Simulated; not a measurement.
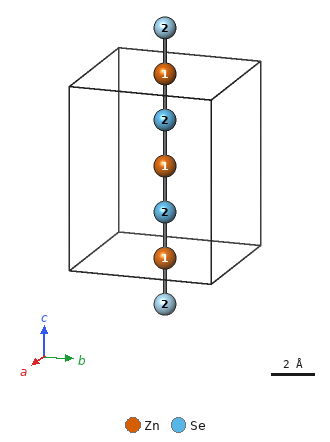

**Figure 1.** The structure as given in the input (ball-and-stick view of the 2 repeat of the cell, with the vacuum cut short, seen slightly off an axis; neighbours outside the cell are drawn fainter; atoms are numbered from 1 in the order of the input). Near neighbours in the crystal (not all of them lie inside the picture): Zn has 2 Se at 2.23 Å; Se has 2 Zn at 2.23 Å.

# Geometry relaxation, with input and output: ZnSe (part 1 of 2)

System: ZnSe (2 atoms in the cell).
Method: DFT PBE, scalar-relativistic, plane waves, PAW, spin-polarised.

The structure derives from an entry of the Crystallography Open Database. It belongs to a series of runs on one base structure; here: linear chain of atoms. Figures and captions count atoms from 1; the log counts them from 0 in places.

The program's output
```
Engine: dft, aarch64-unknown-linux-gnu
Pseudopotentials: kind: paw
Pseudopotential: Zn, paw, valence charge 12, recommended cutoff 420 eV (normal), Zn.paw
Pseudopotential: Se, paw, valence charge 16, recommended cutoff 420 eV (normal), Se.paw
Functional definition: PBE
  parameter kappa = 0.804
  parameter beta = 0.06672455060314922
  exchange = pbe_x(kappa = kappa, mu = beta*pi^2/3)
  correlation = pbe_c(beta = beta)
Crystal: 2 atoms, lattice volume = 373.932 Å³
Basis set: ecut = 420 eV, 7315 PW (Γ), exchange–correlation on 128×128×60 points (8 copies of the dense FFT grid, shifted against one another)
Bands: 19, of which v1, the nominal top of the filled ones, is band 14 counted from 1 (13 counted from 0)
Symmetry: 8 space group operations
Space group: Pmmm (ITA 47), of the structure as read, at distance tolerance 7.2e-5 Å
Magnetic group: BNS 47.249 (UNI 347), of the structure as read, at distance tolerance 7.2e-5 Å
k-points: 8 of 15
Non-local potential: Zn, projectors of the file, l = 0: 2, l = 1: 2, l = 2: 3, l = 3: 1
Non-local potential: Se, projectors of the file, l = 0: 2, l = 1: 2, l = 2: 3, l = 3: 1
PAW form: soft (Blöchl's): semilocal exchange-correlation on the pseudo side does not see the compensation charge
PAW one-centre angular grid: Zn, 590 points (default); XC on 64 Gauss nodes
PAW one-centre angular grid: Se, 590 points (default); XC on 64 Gauss nodes
Initial density: superposition of atomic densities (neutral atoms: chi_scale 0, normalization atom)
Starting moments: Σ|m| = 1 μB on 2 of 2 sites
Initial wavefunctions: pseudopotential atomic-orbital guess
Functional: x = pbe(κ = 0.804, μ = 0.2195149727645171), c = pbe(β = 0.06672455060314922)
SCF iter   1: F=—  HF=-8788.426846 eV  |F-HF|=—  |Δ(HF+E_count)|=         —  Δρ=1.96e-2 (↑1.96e-2 ↓1.54e-2)  dr2=2.71e0  dr2_m=8.17e-1  M=0.000 μB ∫|m|=0.049 μB  β_m=0.30  ethr=3.10e-3  ⟨swp⟩=6.1  Hψ=1593  notcnv=0
preconditioner: auto → Resta (q_TF=auto, 1.771 Å⁻¹)  ε∞=1.7  [insulator: Δε(μ)=1.794 eV  Ē_g=10.034 eV  σ=0.050 eV  W_gap=1.00  n_scr=38 (ndim 8)  ℏωp=8.1 eV  f_vac=0.774  D(μ)=0.00/eV (n_scr^D=0)  ε∞_Penn≈1.7  vacuum switching on, ρ_ref=7.3e-3 e/Å³]
spin=Collinear: Resta preconditioning applied to the charge; magnetization (m = ρ↑ − ρ↓) channel mixes plain (no charge-response kernel on spin).
SCF iter   2: F=—  HF=-8787.719635 eV  |F-HF|=—  |Δ(HF+E_count)|=   7.07e-1  Δρ=1.23e-2 (↑1.12e-2 ↓1.23e-2)  dr2=5.53e-1  dr2_m=4.11e-1  M=0.000 μB ∫|m|=0.034 μB  β_m=0.30  ethr=3.10e-3  ⟨swp⟩=2.8  Hψ=663  notcnv=0  defer=16
SCF iter   3: F=—  HF=-8787.568263 eV  |F-HF|=—  |Δ(HF+E_count)|=   1.51e-1  Δρ=8.29e-3 (↑7.66e-3 ↓8.29e-3)  dr2=5.69e-2  dr2_m=2.05e-1  M=0.000 μB ∫|m|=0.026 μB  β_m=0.30  ethr=1.98e-3  ⟨swp⟩=2.0  Hψ=556  notcnv=0  defer=16
SCF iter   4: F=—  HF=-8787.570045 eV  |F-HF|=—  |Δ(HF+E_count)|=   1.78e-3  Δρ=5.74e-3 (↑5.35e-3 ↓5.74e-3)  dr2=1.13e-2  dr2_m=1.02e-1  M=0.000 μB ∫|m|=0.019 μB  β_m=0.30  ethr=2.03e-4  ⟨swp⟩=2.9  Hψ=646  notcnv=0  defer=16
SCF iter   5: F=—  HF=-8787.576517 eV  |F-HF|=—  |Δ(HF+E_count)|=   6.47e-3  Δρ=3.99e-3 (↑3.73e-3 ↓3.99e-3)  dr2=4.22e-4  dr2_m=5.10e-2  M=0.000 μB ∫|m|=0.015 μB  β_m=0.30  ethr=4.03e-5  ⟨swp⟩=2.2  Hψ=565  notcnv=0  defer=16
SCF iter   6: F=—  HF=-8787.579068 eV  |F-HF|=—  |Δ(HF+E_count)|=   2.55e-3  Δρ=2.78e-3 (↑2.67e-3 ↓2.78e-3)  dr2=1.39e-4  dr2_m=2.54e-2  M=0.000 μB ∫|m|=0.011 μB  β_m=0.30  ethr=1.51e-6  ⟨swp⟩=2.0  Hψ=521  notcnv=0  defer=16
Mixer restart at iter 6: flushing history
spin-set hold released at iteration 6 (site moments contracting): the magnetisation degrees of freedom join the quasi-Newton model from the next iteration; the mixer history was flushed
SCF iter   7: F=—  HF=-8787.580478 eV  |F-HF|=—  |Δ(HF+E_count)|=   1.41e-3  Δρ=1.96e-3 (↑1.89e-3 ↓1.96e-3)  dr2=5.25e-5  dr2_m=1.27e-2  M=0.000 μB ∫|m|=0.009 μB  β_m=0.65  ethr=4.96e-7  ⟨swp⟩=1.8  Hψ=383  notcnv=0  defer=16
SCF iter   8: F=—  HF=-8787.581937 eV  |F-HF|=—  |Δ(HF+E_count)|=   1.46e-3  Δρ=4.76e-5 (↑3.20e-5 ↓4.76e-5)  dr2=9.60e-6  dr2_m=2.37e-6  M=0.000 μB ∫|m|=0.001 μB  β_m=0.64  ethr=1.87e-7  ⟨swp⟩=2.0  Hψ=514  notcnv=0  defer=16
SCF iter   9: F=—  HF=-8787.581938 eV  |F-HF|=—  |Δ(HF+E_count)|=   1.04e-6  Δρ=4.03e-5 (↑4.03e-5 ↓2.86e-5)  dr2=9.65e-6  dr2_m=5.76e-7  M=0.000 μB ∫|m|=0.001 μB  β_m=0.53  ethr=3.43e-8  ⟨swp⟩=2.0  Hψ=432  notcnv=0  defer=16
SCF iter  10: F=—  HF=-8787.581933 eV  |F-HF|=—  |Δ(HF+E_count)|=   5.15e-6  Δρ=1.10e-5 (↑1.04e-5 ↓1.10e-5)  dr2=4.93e-8  dr2_m=3.79e-7  M=0.000 μB ∫|m|=0.001 μB  β_m=0.74  ethr=3.57e-10  ⟨swp⟩=13.3  Hψ=2348  notcnv=0
SCF iter  11: F=—  HF=-8787.581933 eV  |F-HF|=—  |Δ(HF+E_count)|=   4.07e-7  Δρ=2.30e-6 (↑2.30e-6 ↓8.16e-7)  dr2=1.95e-8  dr2_m=7.44e-9  M=0.000 μB ∫|m|=0.000 μB  β_m=0.67  ethr=1.76e-10  ⟨swp⟩=8.9  Hψ=1954  notcnv=0
SCF iter  12: F=—  HF=-8787.581933 eV  |F-HF|=—  |Δ(HF+E_count)|=   2.51e-9  Δρ=6.74e-7 (↑4.77e-7 ↓6.74e-7)  dr2=3.70e-10  dr2_m=1.09e-9  M=0.000 μB ∫|m|=0.000 μB  β_m=0.78  ethr=6.95e-11  ⟨swp⟩=7.6  Hψ=1714  notcnv=0
SCF iter  13: F=—  HF=-8787.581933 eV  |F-HF|=—  |Δ(HF+E_count)|=   2.04e-9  Δρ=1.24e-7 (↑8.56e-8 ↓1.24e-7)  dr2=1.15e-11  dr2_m=3.45e-11  M=0.000 μB ∫|m|=0.000 μB  β_m=0.71  ethr=1.32e-12  ⟨swp⟩=7.1  Hψ=1601  notcnv=0
SCF iter  14: F=-8787.581933 eV  HF=-8787.581933 eV  |F-HF|=1.82e-12  |Δ(HF+E_count)|=  2.00e-11  Δρ=2.74e-8 (↑2.38e-8 ↓2.74e-8)  dr2=1.22e-12  dr2_m=1.98e-12  M=0.000 μB ∫|m|=0.000 μB  ethr=1.00e-12  ⟨swp⟩=5.0  Hψ=1264  notcnv=0
WARN: the starting moments were not kept: the SCF closed with an absolute magnetisation of 1.7e-6 μB, where they sum to 1 μB in size (2 sites). That is at most 0.1 of that sum. Measured as dr2_m measures the in/out step, that magnetisation stands 2.9e-13 eV from none, at or under the dr2_threshold of 1.0e-7 eV: it is no larger than a step whose dr2_m would equal this threshold. The system may hold no moment; this SCF shows only that its start led to no more than that. To try another start: raise the starting moments (crystal.atoms[].spin, magnetization.per_species, magnetization.initial_magnetization, or on a non-collinear deck that types none of these the spinor_matrix: blocks that start its atoms; where the total moment is fixed, keep their sum and leave initial_magnetization as it is; typed ones take the place of any that the run laid by itself, positive ones on a crystal's lanthanoids without a Hubbard term where scf.initial_density.shell_occupations: [] is typed) or, if the notice of its spin-set hold's release reads "site moments contracting" or "site moments show no strong build", lengthen the hold (scf.mixing.spin_hold: { on: { confirm: 4 } }). Each may lead to a state that holds a moment. A second SCF, from the converged charge density, with the starting moments and any scf.initial_density.shell_occupations laid on it anew, would have followed, and was not run: the deck does not ask for one (magnetization.retry_lost_moments is false, the default). To let it run, set magnetization.retry_lost_moments: true and run the deck again, where that key's refused combinations let it; where memory then withholds it, that run's warning says so.
SCF 1 converged in 14 iterations: F = -8787.581933 eV  dr2 = 1.22e-12
  greatest PAW one-centre occupation: 1.000 electrons in one spin orbital (limit 2), on the Se atom at site 1 (counted from 0), in its partial waves of l = 2
relax step   1: F+E_penalty+E_count = -8787.58193338 eV  Δ(F+E_penalty+E_count) = +0.000e0 eV  max|allowed force component| = 0.000e0 eV/Å  Δτ_max = 0.0000 Å  P = -0.221 GPa  Ω = 373.932 Å³  fix = [a, b, alpha, beta, gamma]  reactions: a +0.012, b +0.008 GPa  (14 SCF iters, accepted)
Crystal: 2 atoms, lattice volume = 371.134 Å³
Basis set: ecut = 420 eV, 7255 PW (Γ), exchange–correlation on 128×128×60 points (8 copies of the dense FFT grid, shifted against one another)
Initial density: handed on by an earlier stage of this run
Starting moments: Σ|m| = 1 μB on 2 of 2 sites; this step starts from the density that it was given
Initial wavefunctions: those handed on with the density
iter 1 solved again at ethr=1.22e-6 eV; its pass at ethr=3.10e-3 eV (dr2=3.43e-4 eV) is discarded
SCF iter   1: F=—  HF=-8787.590864 eV  |F-HF|=—  |Δ(HF+E_count)|=         —  Δρ=2.25e-4 (↑2.25e-4 ↓2.03e-4)  dr2=4.68e-4  dr2_m=3.27e-5  M=0.000 μB ∫|m|=0.001 μB  β_m=0.30  ethr=1.22e-6  ⟨swp⟩=3.5  Hψ=1680  notcnv=0
preconditioner: auto → Resta (q_TF=auto, 1.773 Å⁻¹)  ε∞=1.6  [insulator: Δε(μ)=0.715 eV  Ē_g=10.800 eV  σ=0.050 eV  W_gap=1.00  n_scr=38 (ndim 8)  ℏωp=8.2 eV  f_vac=0.781  D(μ)=0.00/eV (n_scr^D=0)  ε∞_Penn≈1.6  vacuum switching on, ρ_ref=8.5e-3 e/Å³]
spin=Collinear: Resta preconditioning applied to the charge; magnetization (m = ρ↑ − ρ↓) channel mixes plain (no charge-response kernel on spin).
SCF iter   2: F=—  HF=-8787.590754 eV  |F-HF|=—  |Δ(HF+E_count)|=   1.10e-4  Δρ=1.27e-4 (↑1.27e-4 ↓1.21e-4)  dr2=1.52e-4  dr2_m=1.61e-5  M=0.000 μB ∫|m|=0.001 μB  β_m=0.48  ethr=1.22e-6  ⟨swp⟩=2.8  Hψ=468  notcnv=0
SCF iter   3: F=—  HF=-8787.590725 eV  |F-HF|=—  |Δ(HF+E_count)|=   2.87e-5  Δρ=5.56e-5 (↑5.56e-5 ↓4.45e-5)  dr2=1.81e-5  dr2_m=1.53e-6  M=0.000 μB ∫|m|=0.000 μB  β_m=0.46  ethr=5.42e-7  ⟨swp⟩=2.0  Hψ=448  notcnv=0
iter 4 did not close the SCF: its close was put off for a magnetic moment that had not settled (scf_convergence_deferred on its scf_iter line)
SCF iter   4: F=-8787.590719 eV  HF=-8787.590719 eV  |F-HF|=5.50e-8  |Δ(HF+E_count)|=   6.04e-6  Δρ=7.89e-6 (↑7.89e-6 ↓4.81e-6)  dr2=1.66e-7  dr2_m=1.05e-7  M=0.000 μB ∫|m|=0.000 μB  β_m=0.49  ethr=7.14e-10  ⟨swp⟩=9.0  Hψ=2314  notcnv=0
iter 5 did not close the SCF: its close was put off for a magnetic moment that had not settled (scf_convergence_deferred on its scf_iter line)
SCF iter   5: F=-8787.590719 eV  HF=-8787.590719 eV  |F-HF|=1.11e-8  |Δ(HF+E_count)|=   1.16e-8  Δρ=3.94e-6 (↑3.94e-6 ↓1.98e-6)  dr2=5.18e-8  dr2_m=1.83e-8  M=0.000 μB ∫|m|=0.000 μB  β_m=0.63  ethr=5.92e-10  ⟨swp⟩=5.3  Hψ=1784  notcnv=0
iter 6 did not close the SCF: its close was put off for a magnetic moment that had not settled (scf_convergence_deferred on its scf_iter line)
SCF iter   6: F=-8787.590719 eV  HF=-8787.590719 eV  |F-HF|=1.70e-9  |Δ(HF+E_count)|=   1.61e-8  Δρ=4.82e-7 (↑4.82e-7 ↓3.92e-7)  dr2=1.19e-9  dr2_m=3.33e-10  M=0.000 μB ∫|m|=0.000 μB  β_m=0.72  ethr=1.85e-10  ⟨swp⟩=5.2  Hψ=1695  notcnv=0
SCF iter   7: F=-8787.590719 eV  HF=-8787.590719 eV  |F-HF|=3.09e-11  |Δ(HF+E_count)|=   2.01e-9  Δρ=9.55e-8 (↑9.55e-8 ↓8.99e-8)  dr2=3.92e-11  dr2_m=1.51e-11  M=0.000 μB ∫|m|=0.000 μB  ethr=4.25e-12  ⟨swp⟩=4.1  Hψ=1495  notcnv=0
the starting moments were not kept: the SCF closed with an absolute magnetisation of 2.8e-6 μB, where they sum to 1 μB in size (2 sites). That is at most 0.1 of that sum. Measured as dr2_m measures the in/out step, that magnetisation stands 1.1e-12 eV from none, at or under the dr2_threshold of 2.0e-7 eV: it is no larger than a step whose dr2_m would equal this threshold.
SCF 2 converged in 7 iterations: F = -8787.590719 eV  dr2 = 3.92e-11
relax step   2: F+E_penalty+E_count = -8787.59071934 eV  Δ(F+E_penalty+E_count) = -8.786e-3 eV  max|allowed force component| = 1.104e-29 eV/Å  Δτ_max = 0.0000 Å  P = -0.095 GPa  Ω = 371.134 Å³  energy of the carried Pulay correction = +1.174e-4 eV  fix = [a, b, alpha, beta, gamma]  reactions: a +0.012, b +0.008 GPa  (7 SCF iters, dr2 threshold 2.00e-7 eV, accepted)
Crystal: 2 atoms, lattice volume = 368.890 Å³
Basis set: ecut = 420 eV, 7203 PW (Γ), exchange–correlation on 128×128×60 points (8 copies of the dense FFT grid, shifted against one another)
iter 1 solved again at ethr=8.59e-7 eV; its pass at ethr=3.10e-3 eV (dr2=2.40e-4 eV) is discarded
SCF iter   1: F=—  HF=-8787.592901 eV  |F-HF|=—  |Δ(HF+E_count)|=         —  Δρ=1.85e-4 (↑1.85e-4 ↓1.66e-4)  dr2=3.11e-4  dr2_m=2.14e-5  M=0.000 μB ∫|m|=0.001 μB  β_m=0.30  ethr=8.59e-7  ⟨swp⟩=3.0  Hψ=1640  notcnv=0
preconditioner: auto → Resta (q_TF=auto, 1.775 Å⁻¹)  ε∞=1.6  [insulator: Δε(μ)=0.805 eV  Ē_g=10.844 eV  σ=0.050 eV  W_gap=1.00  n_scr=38 (ndim 8)  ℏωp=8.2 eV  f_vac=0.781  D(μ)=0.00/eV (n_scr^D=0)  ε∞_Penn≈1.6  vacuum switching on, ρ_ref=8.5e-3 e/Å³]
spin=Collinear: Resta preconditioning applied to the charge; magnetization (m = ρ↑ − ρ↓) channel mixes plain (no charge-response kernel on spin).
SCF iter   2: F=—  HF=-8787.592828 eV  |F-HF|=—  |Δ(HF+E_count)|=   7.39e-5  Δρ=1.04e-4 (↑1.04e-4 ↓9.91e-5)  dr2=1.01e-4  dr2_m=1.06e-5  M=0.000 μB ∫|m|=0.000 μB  β_m=0.48  ethr=8.59e-7  ⟨swp⟩=2.5  Hψ=456  notcnv=0
SCF iter   3: F=—  HF=-8787.592814 eV  |F-HF|=—  |Δ(HF+E_count)|=   1.36e-5  Δρ=4.57e-5 (↑4.57e-5 ↓3.66e-5)  dr2=1.22e-5  dr2_m=1.00e-6  M=0.000 μB ∫|m|=0.000 μB  β_m=0.46  ethr=3.61e-7  ⟨swp⟩=2.0  Hψ=448  notcnv=0
iter 4 did not close the SCF: its close was put off for a magnetic moment that had not settled (scf_convergence_deferred on its scf_iter line)
SCF iter   4: F=-8787.592810 eV  HF=-8787.592810 eV  |F-HF|=2.54e-8  |Δ(HF+E_count)|=   4.12e-6  Δρ=6.39e-6 (↑6.39e-6 ↓3.86e-6)  dr2=1.12e-7  dr2_m=6.71e-8  M=0.000 μB ∫|m|=0.000 μB  β_m=0.49  ethr=7.14e-10  ⟨swp⟩=8.7  Hψ=2297  notcnv=0
iter 5 did not close the SCF: its close was put off for a magnetic moment that had not settled (scf_convergence_deferred on its scf_iter line)
SCF iter   5: F=-8787.592810 eV  HF=-8787.592810 eV  |F-HF|=6.02e-9  |Δ(HF+E_count)|=   5.31e-9  Δρ=3.19e-6 (↑3.19e-6 ↓1.60e-6)  dr2=3.39e-8  dr2_m=1.20e-8  M=0.000 μB ∫|m|=0.000 μB  β_m=0.63  ethr=4.00e-10  ⟨swp⟩=5.1  Hψ=1830  notcnv=0
iter 6 did not close the SCF: its close was put off for a magnetic moment that had not settled (scf_convergence_deferred on its scf_iter line)
SCF iter   6: F=-8787.592810 eV  HF=-8787.592810 eV  |F-HF|=1.15e-9  |Δ(HF+E_count)|=   9.33e-9  Δρ=4.10e-7 (↑4.10e-7 ↓3.42e-7)  dr2=8.98e-10  dr2_m=2.39e-10  M=0.000 μB ∫|m|=0.000 μB  β_m=0.72  ethr=1.21e-10  ⟨swp⟩=5.3  Hψ=1693  notcnv=0
SCF iter   7: F=-8787.592810 eV  HF=-8787.592810 eV  |F-HF|=2.18e-11  |Δ(HF+E_count)|=   1.40e-9  Δρ=8.02e-8 (↑8.02e-8 ↓7.50e-8)  dr2=2.84e-11  dr2_m=9.92e-12  M=0.000 μB ∫|m|=0.000 μB  ethr=3.21e-12  ⟨swp⟩=4.0  Hψ=1488  notcnv=0
the starting moments were not kept: the SCF closed with an absolute magnetisation of 2.2e-6 μB, where they sum to 1 μB in size (2 sites). That is at most 0.1 of that sum. Measured as dr2_m measures the in/out step, that magnetisation stands 7.2e-13 eV from none, at or under the dr2_threshold of 2.0e-7 eV: it is no larger than a step whose dr2_m would equal this threshold.
SCF 3 converged in 7 iterations: F = -8787.592810 eV  dr2 = 2.84e-11
relax step   3: F+E_penalty+E_count = -8787.59280983 eV  Δ(F+E_penalty+E_count) = -2.090e-3 eV  max|allowed force component| = 1.104e-29 eV/Å  Δτ_max = 0.0000 Å  P = +0.014 GPa  Ω = 368.890 Å³  energy of the carried Pulay correction = +2.122e-4 eV  fix = [a, b, alpha, beta, gamma]  reactions: a +0.012, b +0.008 GPa  (7 SCF iters, dr2 threshold 2.00e-7 eV, accepted)
Initial wavefunctions: pseudopotential atomic-orbital guess (no wavefunctions were taken with the density)
iter 1 solved again at ethr=3.43e-6 eV; its pass at ethr=3.10e-3 eV (dr2=9.61e-4 eV) is discarded
```

Run time: the PBE cell relaxation behind this (2 atoms in its input) took 25 s on 2 threads of Arm Neoverse V1, with a peak memory of 0.59 GiB. Launch command: `dft run input.yaml --threads 2 --pin off --max-ram 5120MiB --backend cpu --events-out ev --progress --plain --runs-dir out`. The host was shared, and the program was a development build.
